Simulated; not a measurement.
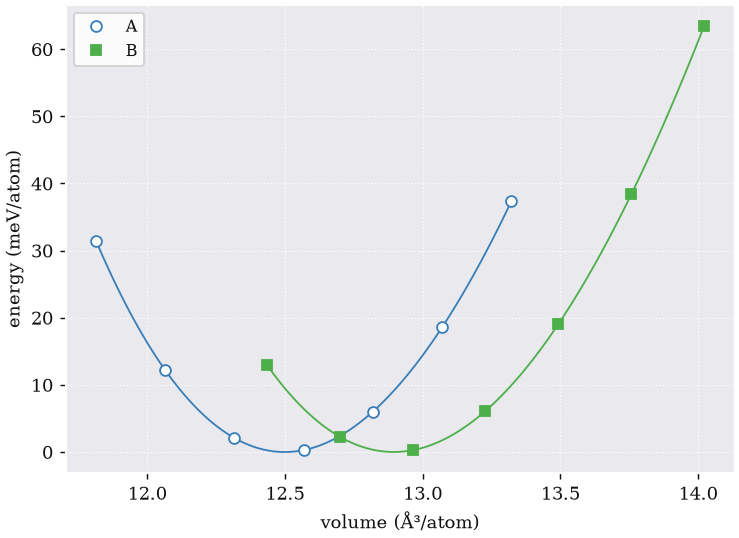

The figure compares two calculations of the energy against volume, each curve from its own zero. The first is for ZrC, space group Fm-3m (No. 225).

The cell holds 2 atoms.

Calculation: plane-wave DFT, no spin polarisation; energies at scaled volumes of the given cell, shape and fractions fixed, counted from the fit's minimum, third-order Birch-Murnaghan fit. Level: HSE06.

| setting | value |
| --- | --- |
| k mesh | 6×6×6 |
| occupations | Fermi–Dirac |
| smearing width | 0.05 eV |
| potentials | built-in PAW |
| wave cutoff | 420 eV |
| density cutoff | 1680 eV |

In the second, Zr is replaced by Hf on all its sites, which gives HfC in the same structure.

Which of A and B is the second calculation, and what did the change do?

Answer. A. The equilibrium volume falls from 12.89 to 12.50 Å³/atom (−3.0 %) and the bulk modulus rises from 238 to 245 GPa (+2.9 %).

V0 and the bulk modulus come from third-order Birch–Murnaghan fits.

Timing: of two timed runs behind this (HSE06 equation of state; inputs of 2 atoms), the shorter needed 2.2 min of wall time and the longer 3.6 min, on 2 threads of AMD EPYC 7R13 (Zen 3). The hosts were shared with other jobs. The program was a development build.
